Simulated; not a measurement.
Input

```
crystal:
  lattice:
    - [0.0, 0.0, -5.2092371215]
    - [4.0689269174, 4.0689269174, 0.0]
    - [4.0689269174, -4.0689269174, 0.0]
  atoms:
    - { symbol: Zn, position: [0.0, 0.0017733313, 0.0017733313] }
    - { symbol: Zn, position: [0.0, 0.4982266687, 0.4982266687] }
    - { symbol: Zn, position: [0.0, 0.4982266687, 0.0017733313] }
    - { symbol: Zn, position: [0.0, 0.0017733313, 0.4982266687] }
    - { symbol: Se, position: [0.7158531493, 0.25, 0.75] }
    - { symbol: Se, position: [0.7158531493, 0.75, 0.25] }
    - { symbol: Se, position: [0.2894451313, 0.25, 0.25] }
    - { symbol: Se, position: [0.2788485701, 0.75, 0.75] }
basis:
  ecutwfc: 520.0
kpoints:
  mp_grid: { grid: [6, 6, 6] }
hamiltonian:
  xc: pbe
  pseudopotentials: { kind: paw, paw: { folder: soft_1 } }
  dispersion: d3bj
scf:
  occupations: { method: gaussian, width: 0.05 }
output:
  forces: true
  stress: true
  eigenvalues: true
  write_density: true
  write_potential: true
  elf: true
  volumetric_format: npy
```

Launched as:

```sh
dft run input.yaml --threads 4 --pin off --max-ram 8192MiB --backend cpu --events-out ev --progress --plain --runs-dir out
```

Below, planes, directions and counts refer to the conventional cell (a = 5.75 Å, b = 5.75 Å, c = 5.21 Å, α = 90.00°, β = 90.00°, γ = 90.00°).

Space group P4mm; a point of a scan over the structure, not its minimum; a cell that goes back to a database of computed crystals (as listed there, or changed since), not necessarily the ambient phase; PAW files of the earlier set (soft_1).

The calculation used DFT PBE+D3(BJ), scalar-relativistic, plane waves, PAW.

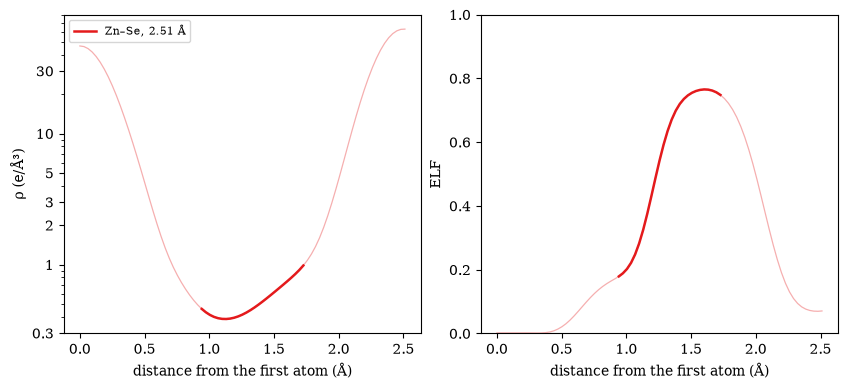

ZnSe. Valence pseudo-density and ELF along straight lines between neighbouring atoms. Thin, pale parts lie inside the atomic spheres.

The density is the valence pseudo-density of a PAW calculation; it isn't the true density close to the nuclei.

What can be read from the curves?

Answer. Zn–Se (2.51 Å): ρ is about 0.42 e/Å³ halfway; the ELF is about 0.55 at the midpoint.

Time and hardware: a run of the PBE+D3(BJ) single point behind this (8 atoms in its input) needed 8.3 s of wall time on 4 threads of AMD EPYC 9R45 (Zen 5), with a peak memory of 0.94 GiB. The host was shared, so the time is rough. The program was a development build.
